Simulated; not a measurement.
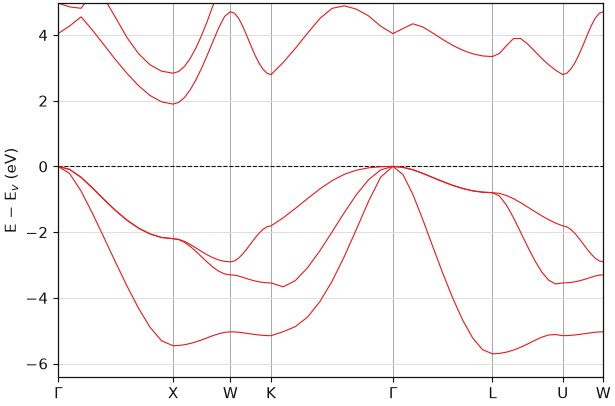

Band structure. Energies are counted from the top of the valence band. The path runs straight from each named point to the next.

**Which of these calculations gave it?**
A. zincblende AlP, space group F-43m, 2 atoms in the primitive cell (cubic a = 5.451 Å); r2SCAN
B. SnO, space group P4/nmm (No. 129), 4 atoms in the cell (a = 3.814 Å, c = 4.887 Å (tetragonal axes)); B3LYP5
C. CaRh2P2, space group I4/mmm, 5 atoms in the primitive cell (a = 4.016 Å, c = 9.667 Å (tetragonal axes)); PBEsol

A. A semiconductor. The gap along this path is 1.90 eV and indirect, from the valence-band top at Γ to the conduction-band bottom at X; the smallest direct gap is 4.04 eV, at Γ. Three bands meet at the valence-band top at Γ: it is triply degenerate (spin aside). The top valence band spans 2.9 eV and the lowest conduction band 3.0 eV. A face-centred cubic lattice: the path Γ–X–W–K–Γ–L–U–W runs through the special points of its Brillouin zone.

Level of theory: r2SCAN, all-electron LAPW, no spin polarisation, no spin-orbit coupling, 8×8×8 k mesh, Fermi-Dirac smearing of 0.05 eV.

LDA, GGA and most meta-GGA functionals understate gaps.

Time and hardware: 3 timed runs behind this (inputs of 2 to 5 atoms) took 8.8 s to 2.8 min of wall time each, on 1 to 2 threads of Arm Neoverse V1 or Arm Neoverse V2. The hosts were shared with other jobs. The program was a development build.
